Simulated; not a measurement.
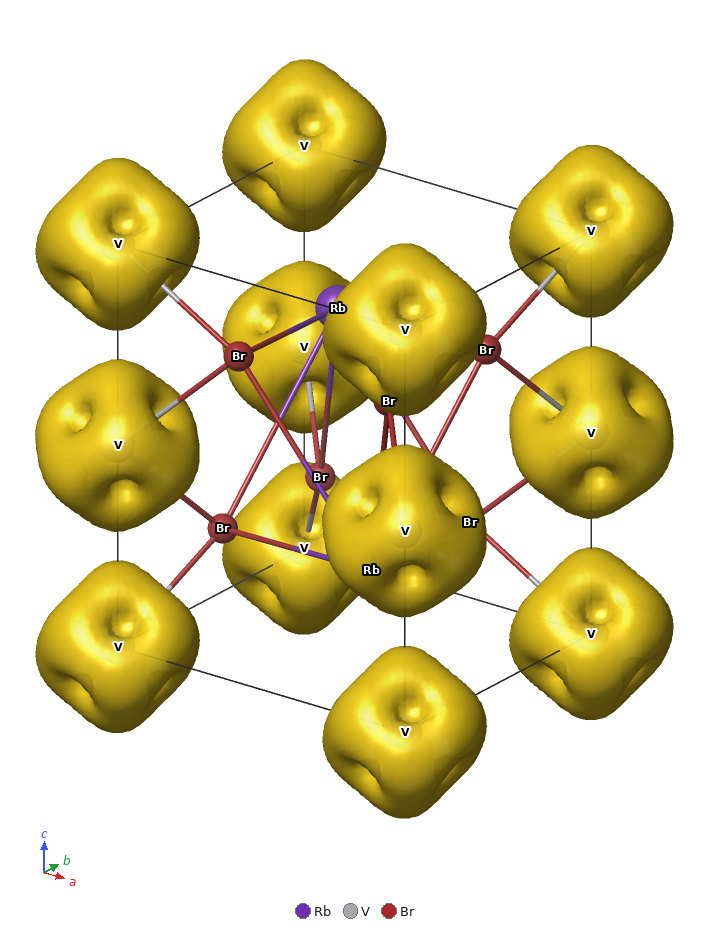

Figure. RbVBr3. Isosurface of the spin density (up minus down) at +0.06 e/Å³ (yellow), seen slightly off an axis. Sticks mark near contacts.

Space group P6₃/mmc; started from the database_194 prototype, which need not be the ambient phase; the SCF solution may not be the lowest one; the program warned that another magnetic order may lie lower; spin-polarised.

These are results of an electronic-structure code, DFT PBE, scalar-relativistic, plane waves, PAW, not measurements.

Core electrons are frozen (PAW), and the valence fields are smoothed inside the atomic spheres.

```xyz
10
Lattice="7.5460 0.0000 0.0000 -3.7730 6.5351 0.0000 0.0000 0.0000 6.5313" Properties=species:S:1:pos:R:3 pbc="T T T"
Rb    0.0000    4.3567    4.8985
Rb    3.7731    2.1783    1.6328
V     0.0000    0.0000    0.0000
V     0.0000    0.0000    3.2657
Br    0.0000    2.0807    1.6328
Br    5.7442    1.0403    4.8985
Br    1.9711    5.4947    1.6328
Br    3.7731    4.4544    4.8985
Br   -1.9711    5.4947    1.6328
Br    1.8020    1.0403    4.8985
```

Question: Describe the spin distribution.

Answer: The spin density sits on V: +2.5 μB (×2) in one cell of 10 atoms: parallel moments (a ferromagnetic arrangement) in this solution. The cell of the calculation (10 atoms) carries 6.0 μB of net spin moment.

Run time: the PBE cell relaxation behind this (10 atoms in its input) took 2.8 min (wall time) on one thread of Arm Neoverse V2, with a peak memory of 0.94 GiB. Command: `dft run input.yaml --threads 1 --pin off --max-ram 2560MiB --backend cpu --events-out ev --progress --plain --runs-dir out`. The host was shared with other jobs. The program was a development build.
